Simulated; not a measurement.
Consider BAs.

```
B As
1.0
     0.00000   -2.39155    2.39155
    -2.39155    2.39155    0.00000
    -4.89154   -4.89154   -4.89154
B As
3 3
Cartesian
  -6.0783 -3.6867 -3.6868
  -3.6506 -3.6506 -1.2590
  -1.2229 -1.2229 -1.2229
  -4.8554 -2.4638 -2.4639
  -2.4277 -2.4277 -0.0361
  0.0000 0.0000 0.0000
```

Space group R3m; a structure from a database of computed crystals, not necessarily the ambient phase; changed on purpose from its base cell (equal xy, yz and zx shear strains of +1.5 %, PAW files); computed pressure about −7 GPa in this cell.

Computed with an electronic-structure code, DFT, LDA, PAW with the program's default frozen-core files, scalar-relativistic.

**What can the converged valence pseudo-density and electron localisation function tell about the bonding?**

B–As (2.12 Å): ρ at the midpoint is about 0.72 e/Å³; the ELF peaks at about 0.90 between the atoms, as expected for a shared electron pair.

**Does the calculation make it a metal, or give it a gap?**

It is gapped, with a Kohn–Sham gap of 1.2 eV at the computed k-points, an upper bound to the gap of this method.

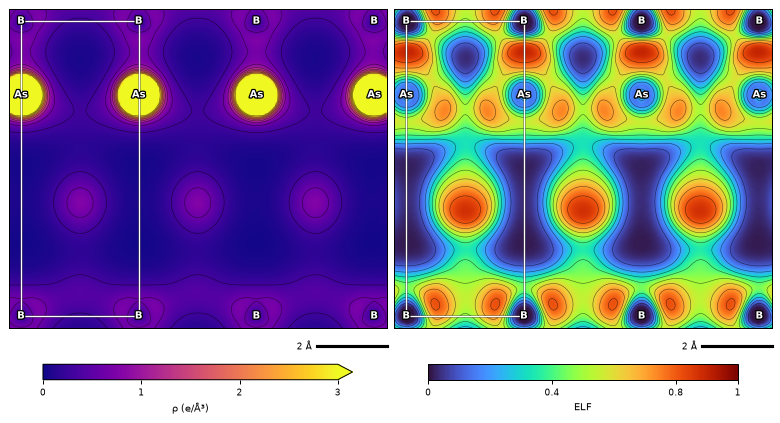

Computed valence pseudo-density and electron localisation function on the (010) plane of the conventional cell, in this order. 

In a PAW calculation such maps are meaningful between the atoms, not at the nuclei.

The run behind this (2 atoms in its input) took 7.3 s of wall time on one thread of Arm Neoverse V1, with a peak memory of 0.38 GiB. The command was `dft run input.yaml --threads 1 --pin off --max-ram 2048MiB --backend cpu --events-out ev --progress --plain --runs-dir out`. The host was shared, and the program was a development build.
